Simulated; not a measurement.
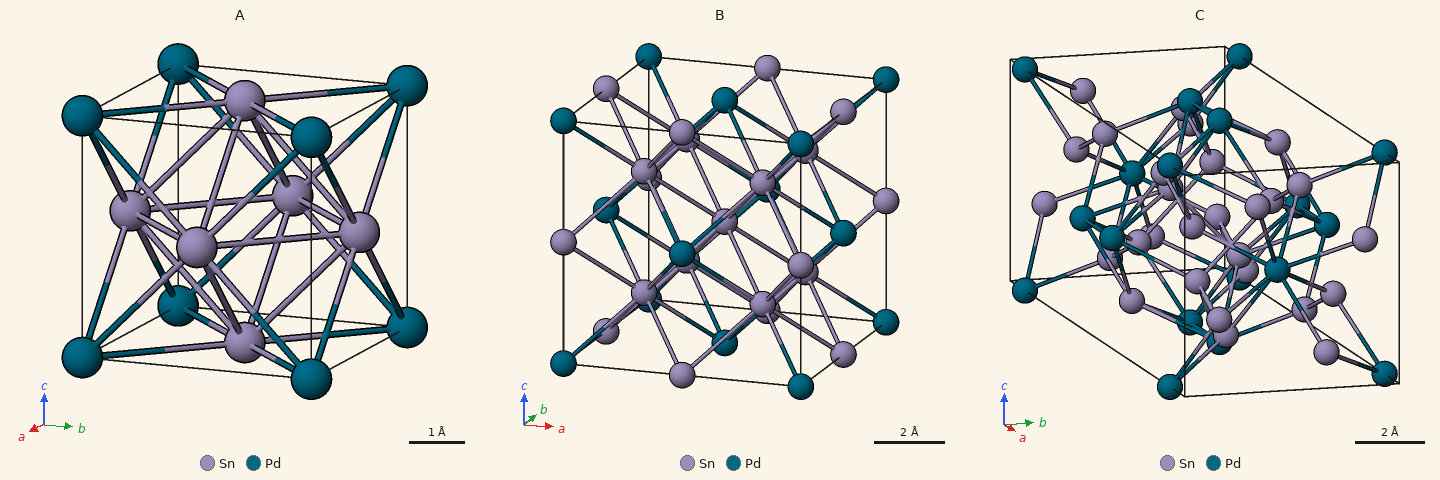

Three structures of Sn₃Pd, each relaxed to rest (conventional cells in solid outline, small ones repeated, each panel with its own scale). Method: DFT PBE, scalar-relativistic, plane waves, PAW, without spin polarisation.

Name the structure in each panel.

Answer. A: Cu₃Au (L1₂) type, Pm-3m; B: D0₃ (BiF₃ or Fe₃Al type), Fm-3m; C: 32 atoms a cell on a base-centred orthorhombic lattice, Cmce.

Which of these is lowest in energy, and how far above it do the others lie?

Answer. C, then A (+253 meV/atom) and B (+274 meV/atom), energies at zero smearing.

Collect the results in a table.

Answer.
| panel | structure | E − E(lowest) (meV/atom) | volume (Å³/atom) | gap (eV) |
| --- | --- | --- | --- | --- |
| C | Cmce | 0 | 23.7 | metal |
| A | Pm-3m | 253 | 23.6 | metal |
| B | Fm-3m | 274 | 23.7 | metal |

Some of these may be structure types tried for this composition rather than known phases, and the most stable form need not be among them. Gaps are taken on the k-mesh or band path of each run.

Timing: 3 timed runs behind this (PBE cell relaxation; inputs of 4 to 16 atoms) needed 54 s to 4.1 min of wall time each, on 1 to 4 threads of Arm Neoverse V1 or Intel Xeon Platinum 8488C (Sapphire Rapids). The hosts were shared with other jobs. The program was a development build.
